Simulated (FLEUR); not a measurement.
```
Ni
1.0
     3.47515    0.00000    0.00000
     0.00000    3.47515    0.00000
     0.00000    0.00000    3.47515
Ni
4
Direct
  0.00000 0.00000 0.00000
  0.50000 0.50000 0.00000
  0.50000 0.00000 0.50000
  0.00000 0.50000 0.50000
```

Space group Fm-3m; a structure from a database of computed crystals, not necessarily the ambient phase; spin-polarised.

Theory: FLEUR MaX-R8.1 (later development tree), Kohn-Sham DFT of a periodic cell, PBE, all-electron.

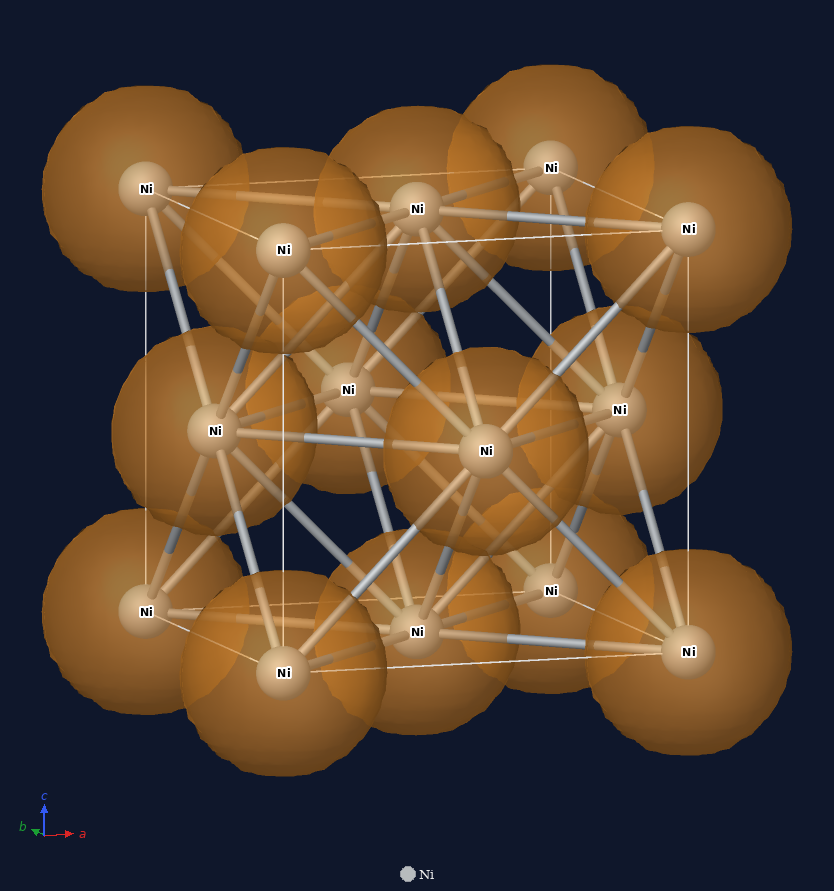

Ni. Isosurface of the total electron density at 0.8 e/Å³ (orange), seen slightly off an axis. Sticks mark near contacts.

> Which contacts does the surface bridge?

At this value the density breaks into separate islands. It bridges none of the near contacts. It is pinched off along the shortest Ni–Ni (2.46 Å) contacts. On the grid the lowest density along these lines, outside the cores, is 0.34 e/Å³ (Ni–Ni, 2.46 Å).

> Which magnetic arrangement did the calculation end in?

Parallel moments, as they must be, since the calculation's own cell holds one magnetic site; site moments Ni: +0.7 μB (×4) in one cell of 4 atoms.

Run time: the PBE single point behind this took 39 s of wall time on one thread of Arm Neoverse V2. The command was `inpgen -f crystal.txt -profile fastHighL; fleur_MPI`. The host was shared with other jobs.
